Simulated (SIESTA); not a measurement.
System: BiTe (space group R-3m).

How it was computed, with SIESTA 5.4.2: DFT in numerical atomic orbitals with pseudopotentials, no spin polarisation; energies at scaled volumes of the given cell, shape and fractions fixed, counted from the fit's minimum, third-order Birch-Murnaghan fit. All runs: no spin polarisation.

k mesh 7×7×7; occupations Fermi–Dirac; smearing width 0.05 eV; potentials PseudoDojo 0.4 standard, converted to PSML, two zetas on semicore shells.

Predict the pressure against volume, with one curve for each functional. The cases: LDA; PBEsol; PBE.

The fitted equilibrium volumes, smallest first, are LDA 32.039, PBEsol 32.749, PBE 34.410 Å³/atom. The fitted bulk moduli, smallest first, are PBE 46.9, PBEsol 53.2, LDA 56.0 GPa. For LDA, the pressure falls from 0.60 GPa at volume 31.70 Å³/atom to −4.85 GPa at 35.75 Å³/atom, and changes sign near 32.05 Å³/atom. For PBEsol, the pressure falls from 1.87 GPa at volume 31.70 Å³/atom to −3.84 GPa at 35.75 Å³/atom, and changes sign near 32.76 Å³/atom. For PBE, the pressure falls from 4.61 GPa at volume 31.70 Å³/atom to −1.61 GPa at 35.75 Å³/atom, and changes sign near 34.42 Å³/atom.

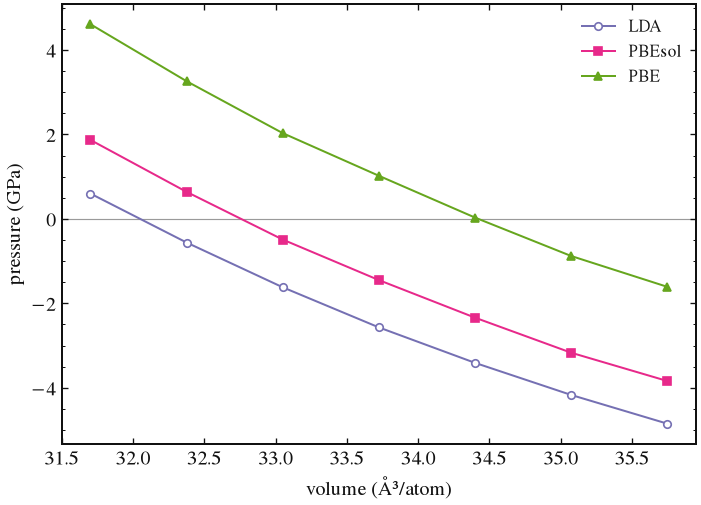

Limits of the calculation: mulliken charges of long orbitals; spin-orbit coupling left out, heavy elements; the atomic fractions, and in a volume scan the shape, are frozen while scaling, which makes layered, chain and framework solids too stiff.

Wall times with 2 atoms in the input: PBE single point (7 runs), 22 to 24 s each; PBEsol single point (7 runs), 26 to 29 s each; LDA single point (7 runs), 35 to 40 s each; PBE equation of state, 2.7 min; PBEsol equation of state, 3.2 min; LDA equation of state, 4.4 min. They ran on one thread of various Arm Neoverse and Intel Xeon processors. The times give a sense of scale, and aren't a controlled comparison. The hosts were shared, so the times are rough.
